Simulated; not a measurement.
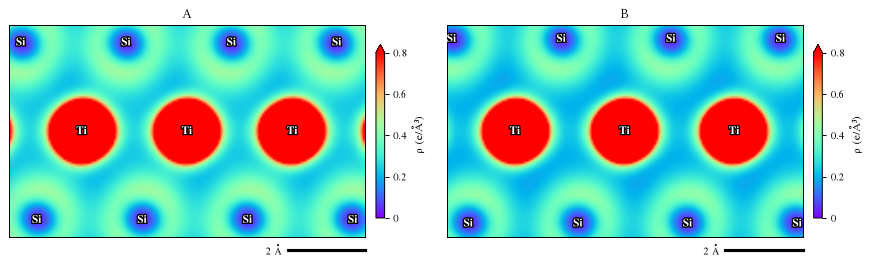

TiSi. The valence pseudo-density of two cells that differ in size, on the (011̄) plane of each (indices in the axes of the calculation cell), at one length scale and on one colour scale; one has 13.8 and the other 15.5 Å³ an atom.

Theory: Kohn-Sham DFT of a periodic cell, LDA, built-in PAW.

In a PAW calculation such maps are meaningful between the atoms, not at the nuclei.

The larger cell:

```cif
data_structure
_symmetry_space_group_name_H-M 'P 1'
_symmetry_Int_Tables_number 1
_cell_length_a 2.8445
_cell_length_b 2.8445
_cell_length_c 3.8785
_cell_angle_alpha 90.000
_cell_angle_beta 90.000
_cell_angle_gamma 98.764
_cell_volume 31.02
loop_
_atom_site_label
_atom_site_type_symbol
_atom_site_fract_x
_atom_site_fract_y
_atom_site_fract_z
_atom_site_occupancy
Ti1 Ti 0.50000 0.50000 0.00000 1
Si1 Si 0.00000 0.00000 0.50000 1
```

The smaller cell: a = 2.733 Å, b = 2.733 Å, c = 3.726 Å, α = 90.00°, β = 90.00°, γ = 98.76°.

Question: Which is the denser cell? Describe the effect of the change.

Answer: Panel A is the smaller cell, by 11 % in volume. From the larger cell to the smaller, the shortest Ti–Si contact goes from 2.68 to 2.58 Å, and the density at its midpoint from 0.27 to 0.31 e/Å³; Ti–Ti goes from 2.84 to 2.73 Å, and the density at its midpoint from 0.23 to 0.26 e/Å³; the pressure goes from −14 to 0.7 GPa.

Timing: of two timed runs behind this (LDA single point; inputs of 2 atoms), the shorter took 1.9 s of wall time and the longer 2 s, on 2 threads of Arm Neoverse V1. Launch command: `dft run input.yaml --threads 2 --pin off --max-ram 5632MiB --backend cpu --events-out ev --progress --plain --runs-dir out`. The hosts were shared, so the times are rough. The program was a development build.
